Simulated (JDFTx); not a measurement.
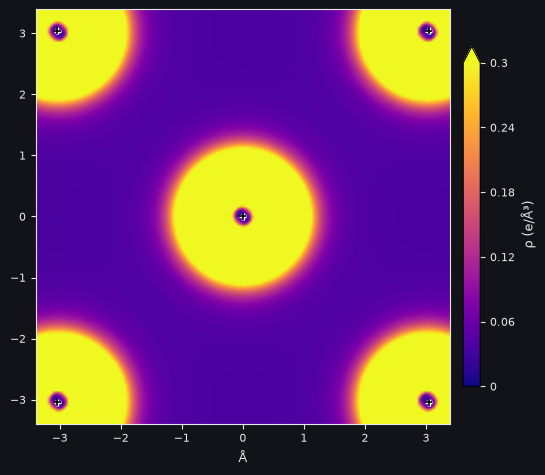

The valence charge density (pseudo) on a plane through atoms (crosses mark nuclei in the plane).

All numbers below come from Kohn-Sham DFT of a periodic cell, LDA, PseudoDojo-SR-LDA-0.4.1-standard in JDFTx 1.7.0 (patched build).

Candidates:
A. YSb, a = 6.19 Å, b = 6.19 Å, c = 6.19 Å, α = 90.00°, β = 90.00°, γ = 90.00°. Space group Fm-3m; computed pressure about −4 GPa in this cell.
B. Sr, a = 6.08 Å, b = 6.08 Å, c = 6.08 Å, α = 90.00°, β = 90.00°, γ = 90.00°. Space group Fm-3m.

**Which candidate gave the map?**

Candidate B: Sr on the (100) plane of the conventional cell, which holds Sr. Sr–Sr (4.30 Å): ρ at the midpoint is about 0.04 e/Å³.

Run times: of two timed runs behind this (LDA single point), the shorter took 22 s of wall time and the longer 3.6 min, on one thread of AMD EPYC 9R45 (Zen 5) or Intel Xeon Platinum 8259CL (Skylake/Cascade Lake). Shared hosts.
